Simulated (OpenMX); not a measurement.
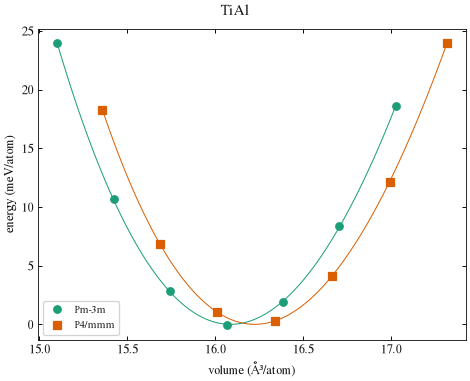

The picture above shows the energy against volume, with one curve for each structure, for TiAl. Each energy curve has its own zero, so the curves don't rank the structures.

Computed with OpenMX 3.8.5: DFT in numerical atomic orbitals with pseudopotentials, no spin polarisation; energies at scaled volumes of the given cell, shape and fractions fixed, counted from the fit's minimum, third-order Birch-Murnaghan fit. Level: PBE.

- occupations: Fermi–Dirac
- smearing width: 0.05 eV
- potentials: OpenMX 2013 PBE set

Settings that differ: Pm-3m: k mesh 9×9×9; P4/mmm: k mesh 9×9×7.

Give the values behind the plot as a table.

Pm-3m:
```tsv
volume (Å³/atom)	energy (meV/atom)
15.10	23.98
15.42	10.64
15.74	2.83
16.06	-0.09
16.39	1.94
16.71	8.41
17.03	18.59
```

P4/mmm:
```tsv
volume (Å³/atom)	energy (meV/atom)
15.36	18.29
15.68	6.88
16.01	1.02
16.34	0.28
16.67	4.15
16.99	12.12
17.32	23.93
```

Note: one d function on a transition metal (Pm-3m).

Cost: 14 of the runs behind this (PBE single point; inputs of 2 atoms) took 1.7 to 2.5 min of wall time each (median 2.1 min), on one thread of Arm Neoverse N1 or Intel Xeon Platinum 8488C (Sapphire Rapids). Launch command: `openmx TiAl.dat -nt 1 > TiAl.std`. The hosts were shared with other jobs.
